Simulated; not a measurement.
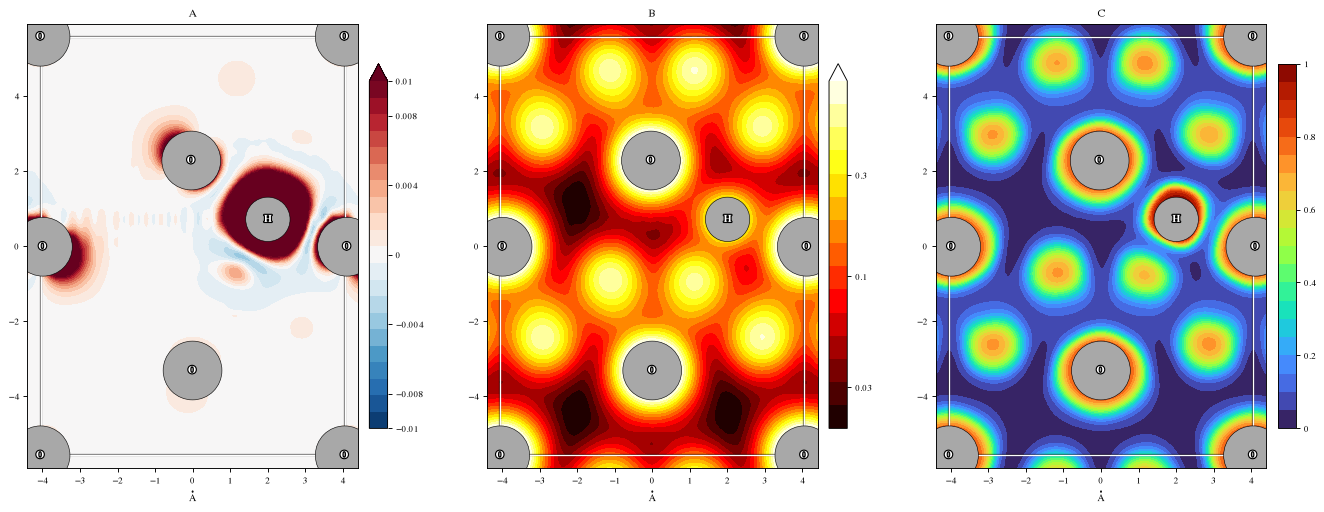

In$_{16}$HO$_{24}$ (cell with a defect): 3 fields on the (011) plane of the calculation cell, with unlabelled colour scales. Grey discs cover the atomic cores.

Spin-polarised.

These are results of DFT PBE, scalar-relativistic, plane waves, PAW, not measurements.

Question: The panels show electron localisation function, spin density and valence pseudo-density in some order. Assign them.

Answer: Panel A: spin density (confined to the magnetic sites and close to zero elsewhere). Panel B: valence pseudo-density. Panel C: electron localisation function.

The PBE relaxation behind this (41 atoms in its input) took 6.3 min on 4 threads of Arm Neoverse V2, with a peak memory of 2.6 GiB. The host was shared with other jobs. The program was a development build.
